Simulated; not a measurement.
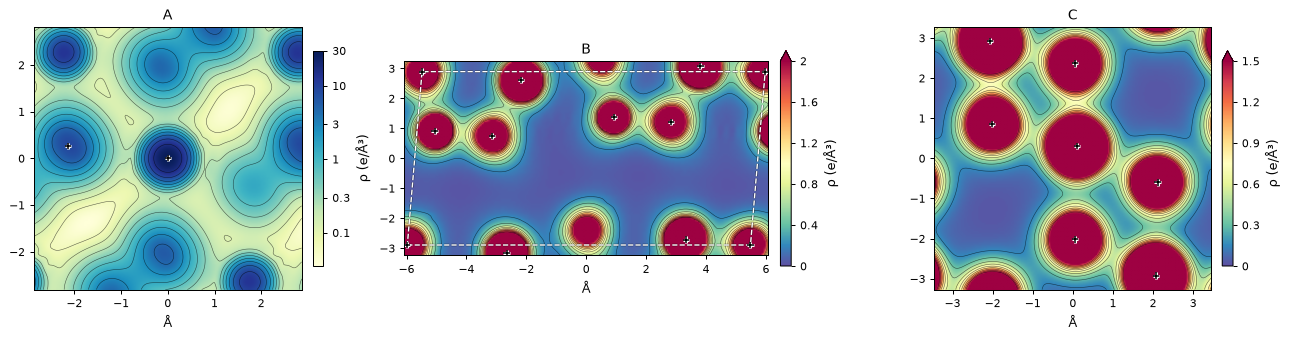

The valence charge density (pseudo) of 3 systems, each on a plane through atoms (crosses mark nuclei in the plane).

These are results of an electronic-structure code, DFT PBEsol, scalar-relativistic, plane waves, PAW, not measurements.

System 1: InGaN2, the (11̄0) plane of the conventional cell. Space group P1; a point of a scan over the structure, not its minimum; a cell that goes back to a database of computed crystals (as listed there, or changed since), not necessarily the ambient phase; not relaxed (largest force 1.3 eV/Å); computed pressure about −3 GPa in this cell; PAW files of the earlier set (soft_1).

```yaml
crystal:
  lattice:
    - [3.35381, 0.00000, 0.00000]
    - [1.67691, -2.90449, 0.00000]
    - [1.11794, 0.00000, -11.40112]
  atoms:
    - { symbol: In, position: [0.03171, 0.00000, 0.90486] }
    - { symbol: In, position: [0.19253, 0.00000, 0.42240] }
    - { symbol: Ga, position: [0.93942, 0.66667, 0.18175] }
    - { symbol: Ga, position: [0.77860, 0.66667, 0.66421] }
    - { symbol: N, position: [0.88315, 0.66667, 0.35054] }
    - { symbol: N, position: [0.72233, 0.66667, 0.83300] }
    - { symbol: N, position: [0.28990, 0.00000, 0.13030] }
    - { symbol: N, position: [0.12908, 0.00000, 0.61276] }
```

System 2: ZrO2, the (11̄0) plane of the conventional cell. Space group P-1; a point of a scan over the structure, not its minimum; not relaxed (largest force 0.9 eV/Å); computed pressure about 2 GPa in this cell; PAW files of the earlier set (soft_1).

```
Zr O
1.0
     2.53211    0.00000    2.53211
     2.53211   -2.53211    0.00000
     5.06422    2.53211   -2.53211
Zr O
2 4
Cartesian
  2.4020 0.0327 -0.0975
  7.7265 -0.0327 0.0975
  6.3119 -1.2614 1.2523
  6.3487 1.2614 -1.2523
  3.8165 1.2614 -1.2523
  3.7798 -1.2614 1.2523
```

System 3: MgO2, the (110) plane of the conventional cell. Space group P-1; a point of a scan over the structure, not its minimum; a cell that goes back to a database of computed crystals (as listed there, or changed since), not necessarily the ambient phase; not relaxed (largest force 0.9 eV/Å); PAW files of the earlier set (soft_1).

```xyz
6
Lattice="-1.5840 2.7435 0.0000 1.5840 0.9145 3.4569 3.1680 1.8290 -3.4569" Properties=species:S:1:pos:R:3 pbc="T T T"
Mg    2.3783    4.0317   -0.2147
Mg    0.7897    1.4554    0.2147
O     0.8336    3.3060    1.0906
O     2.3344    2.1811   -2.5594
O     0.8336    3.3060    2.5594
O     2.3344    2.1811   -1.0906
```

Which map belongs to which system?

Answer. Panel A is system 3, MgO2: the plane holds Mg and O. Panel B is system 1, InGaN2: the plane holds In, Ga and N. Ga–N (1.92 Å): ρ at the midpoint is about 0.76 e/Å³. Panel C is system 2, ZrO2: the plane holds Zr and O. Zr–O (2.06 Å): ρ at the midpoint is about 0.75 e/Å³.

Timing: 3 timed runs behind this (PBEsol single point; inputs of 6 to 8 atoms) needed 28 s to 3.2 min of wall time each, on 2 threads of Arm Neoverse N1. Launch command: `dft run input.yaml --threads 2 --pin off --max-ram 4096MiB --backend cpu --events-out ev --progress --plain --runs-dir out`. The hosts were shared, so the times are rough. The program was a development build.
